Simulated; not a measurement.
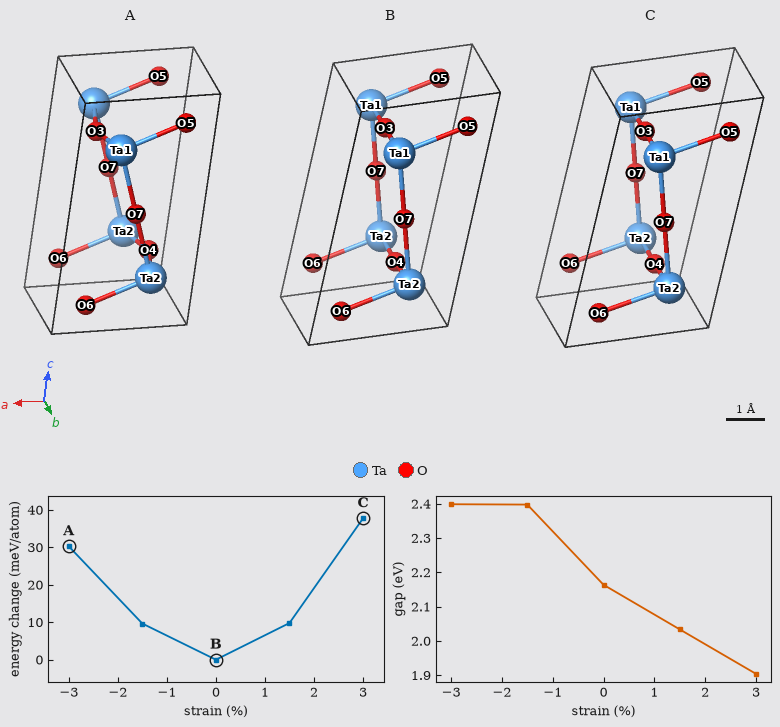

Members of a series of calculations on crystalline Ta₂O₅ (set up in P2/m), marked on the first curve. A ball-and-stick model of the cell of the calculation, seen from a free direction.

Computed with DFT PBEsol, scalar-relativistic, plane waves, PAW. (plane-wave cutoff 420 eV; k-point mesh 8 × 8 × 4; occupations gaussian; smearing width 0.02 eV; no spin polarisation)

Q: Describe the series.

A: Biaxial strain in the a–b plane, c and atoms relaxed. A (strain −3.0 %): energy change 30.3 meV/atom, volume 13.10 Å³ per atom, gap 2.40 eV. B (strain 0.0 %): energy change 0.0 meV/atom, volume 13.77 Å³ per atom, gap 2.16 eV. C (strain 3.0 %): energy change 37.7 meV/atom, volume 14.36 Å³ per atom, gap 1.90 eV. The rest compares A with C. The volume changes by +9.6 %, with a 3.724 → 3.955 Å (+6.2 %), b 3.744 → 3.976 Å (+6.2 %), c 6.642 → 6.691 Å (+0.7 %), β 98.1° → 107.2°. Some distances before and after: O–Ta 1.905 → 1.897 to 2.026 Å, O–Ta 2.192 → 2.155 Å, O–Ta 2.041 → 2.026 Å.

Wall time of the runs with 7 atoms in the input, where recorded: PBEsol single point, 6 s; PBEsol cell relaxation (4 runs), 31 s to 2.3 min each. They ran on 2 threads of Intel Xeon Platinum 8488C (Sapphire Rapids). This isn't a like-for-like benchmark. The hosts were shared with other jobs. The program was a development build.
